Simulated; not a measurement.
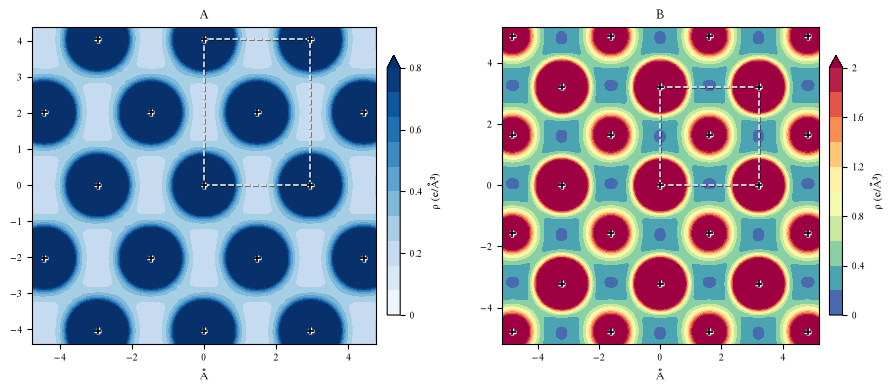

The valence pseudo-density of 2 systems, each on a plane through atoms (crosses mark nuclei in the plane).

Level of theory: DFT PBE, scalar-relativistic, plane waves, PAW.

System 1: Cu, the (011̄) plane of the conventional cell. Space group I4/mmm; a cell that goes back to a database of computed crystals (as listed there, or changed since), not necessarily the ambient phase; computed without spin polarisation.

```
Cu
1.0
     2.95120    0.00000    0.00000
     0.00000    2.95120    0.00000
     0.00000    0.00000    2.76023
Cu
2
Direct
  0.00000 0.00000 0.00000
  0.50000 0.50000 0.50000
```

System 2: HfN, the (010) plane of the standardised cell. Space group P1; changed on purpose from its base cell (all N atoms moved 0.04 A in one direction); not relaxed (largest force 0.4 eV/Å); computed without spin polarisation.

```cif
data_structure
_symmetry_space_group_name_H-M 'P 1'
_symmetry_Int_Tables_number 1
_cell_length_a 3.2158
_cell_length_b 4.5478
_cell_length_c 3.2158
_cell_angle_alpha 90.000
_cell_angle_beta 90.000
_cell_angle_gamma 90.000
_cell_volume 47.03
loop_
_atom_site_label
_atom_site_type_symbol
_atom_site_fract_x
_atom_site_fract_y
_atom_site_fract_z
_atom_site_occupancy
Hf1 Hf 0.50000 0.50000 0.49486 1
Hf2 Hf 0.00000 0.00000 0.99486 1
N1 N 0.49817 0.99847 0.50697 1
N2 N 0.99817 0.49847 0.00697 1
```

Question: Which map belongs to which system?

Answer: Panel A is system 1, Cu: the plane holds Cu. Cu–Cu (2.50 Å): ρ is about 0.28 e/Å³ halfway. Panel B is system 2, HfN: the plane holds Hf and N. Hf–N (2.24 Å): ρ is about 0.53 e/Å³ halfway.

Wall-clock times: PBE single point (2 atoms), 37 s on one thread of Intel Xeon Platinum 8488C (Sapphire Rapids); PBE cell relaxation, 58 s on one thread of Intel Xeon 6975P-C (Granite Rapids). Launch command of the longer: `dft run input.yaml --threads 1 --pin off --max-ram 3072MiB --backend cpu --events-out ev --progress --plain --runs-dir out`. The times give a sense of scale, and aren't a controlled comparison. The hosts were shared, and the program was a development build.
